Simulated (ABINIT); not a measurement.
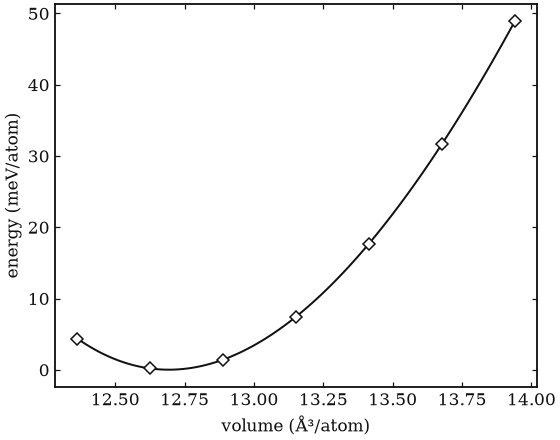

The picture above shows the energy against volume for PbO₂, space group Fm-3m (No. 225).

The given structure:
```cif
data_structure
_symmetry_space_group_name_H-M 'P 1'
_symmetry_Int_Tables_number 1
_cell_length_a 3.8212
_cell_length_b 3.8212
_cell_length_c 3.8212
_cell_angle_alpha 60.000
_cell_angle_beta 60.000
_cell_angle_gamma 60.000
_cell_volume 39.45
loop_
_atom_site_label
_atom_site_type_symbol
_atom_site_fract_x
_atom_site_fract_y
_atom_site_fract_z
_atom_site_occupancy
Pb1 Pb 0.00000 0.00000 0.00000 1
O1 O 0.75000 0.75000 0.75000 1
O2 O 0.25000 0.25000 0.25000 1
```

How it was computed, with ABINIT 10.8.3: plane-wave DFT, no spin polarisation; energies at scaled volumes of the given cell, shape and fractions fixed, counted from the fit's minimum, third-order Birch-Murnaghan fit. Level: PBEsol.

k mesh 9×9×9; occupations Fermi–Dirac; smearing width 0.05 eV; potentials JTH PAW PBE v2.0; wave cutoff 625.9 eV; program settings ecut fine grid 1224.51 eV.

This calculation gives: equilibrium volume 12.69 Å³/atom and bulk modulus 155 GPa.

Now Pb is replaced by Zr on all its sites, which gives ZrO₂ in the same structure. Predict the effect.

The equilibrium volume falls from 12.69 to 10.81 Å³/atom (−15 %) and the bulk modulus rises from 155 to 254 GPa (+64 %).

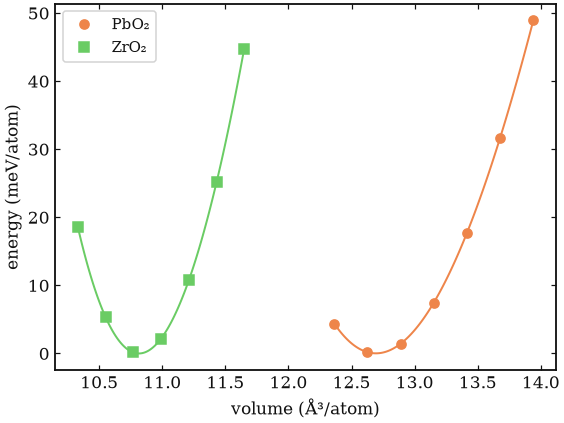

The two results together.

For PbO₂, limits of the calculation: pressures at fixed basis lie under the slope of the energies; spin-orbit coupling left out, heavy elements.

For ZrO₂, limits of the calculation: pressures at fixed basis lie under the slope of the energies.

V0 and the bulk modulus come from third-order Birch–Murnaghan fits.

Of two timed runs behind this (PBEsol equation of state; inputs of 3 atoms), the shorter took 4.3 min of wall time and the longer 5.2 min, on one thread of Arm Neoverse N1 or Arm Neoverse V2. Launch command: `abinit run.abi > log 2>&1`. The hosts were shared, so the times are rough.
